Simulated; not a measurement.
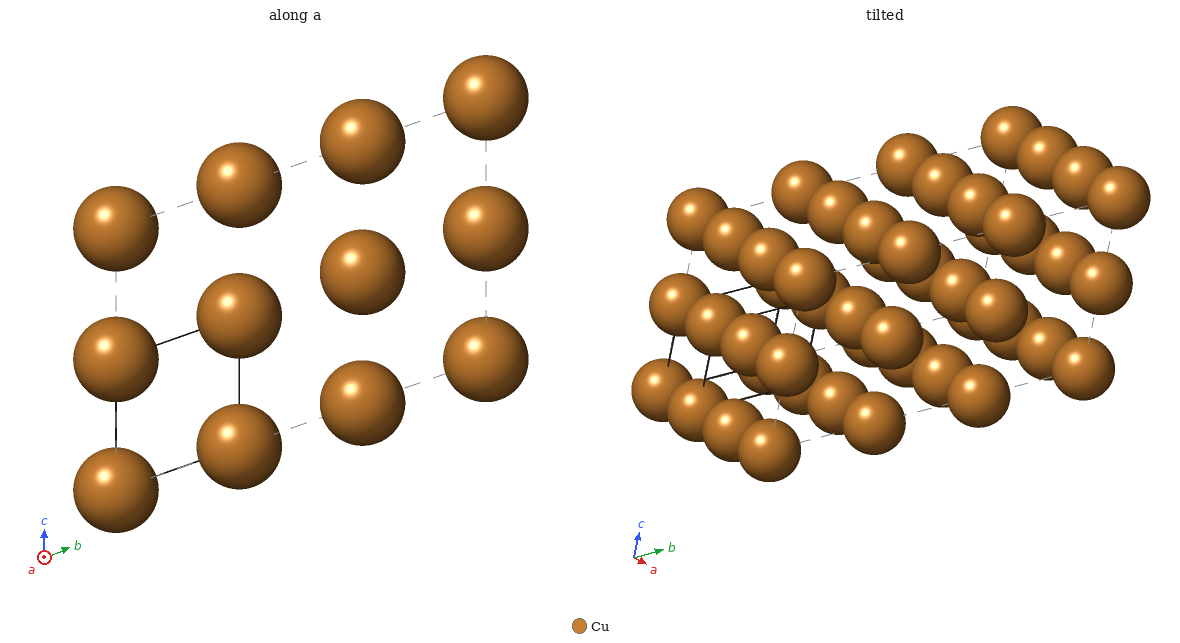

The crystal in a spheres-only representation, seen along the a axis and slightly off an axis. A 3×3×2 array of cells is drawn; the simulation cell has the solid edges.

Full input:
```yaml
crystal:
  lattice:
    - [0.0, 1.861725, 1.861725]
    - [1.861725, 0.0, 1.861725]
    - [1.861725, 1.861725, 0.0]
  atoms:
    - { symbol: Cu, position: [0.0, 0.0, 0.0] }
basis:
  ecutwfc: 420
kpoints:
  mp_grid: { grid: [22, 22, 22] }
hamiltonian:
  xc: pbe
scf:
  occupations: { method: gaussian, width: 0.15 }
output:
  forces: true
  stress: true
  eigenvalues: true
```
Run as:
```sh
dft run input.yaml --threads 1 --pin off --max-ram 2560MiB --backend cpu --events-out ev --progress --plain --runs-dir out
```

Method used: DFT PBE, scalar-relativistic, plane waves, PAW. It ran with plane-wave cutoff 420 eV, k-point mesh 22×22×22, Gaussian smearing of 0.15 eV, no spin polarisation.

What is the electronic character?

No gap: in this calculation bands cross the Fermi level.

What pressure does the calculation give for this cell?

The computed pressure is -8.9 GPa (stretched: it would shrink).

It goes back to a structure as deposited in the Crystallography Open Database. The cell was then strained or its atoms displaced on purpose. The program was used for an electronic-structure calculation on it.

At this level of theory the run's own cell isn't at rest (stretched, at -9 GPa), so its distances can differ from those at equilibrium, the more so the softer the solid.

Time and hardware: the PBE single point behind this needed 2.1 s (wall time) on one thread of Intel Xeon Platinum 8488C (Sapphire Rapids), with a peak memory of 0.39 GiB. The host was shared with other jobs. The program was a development build.
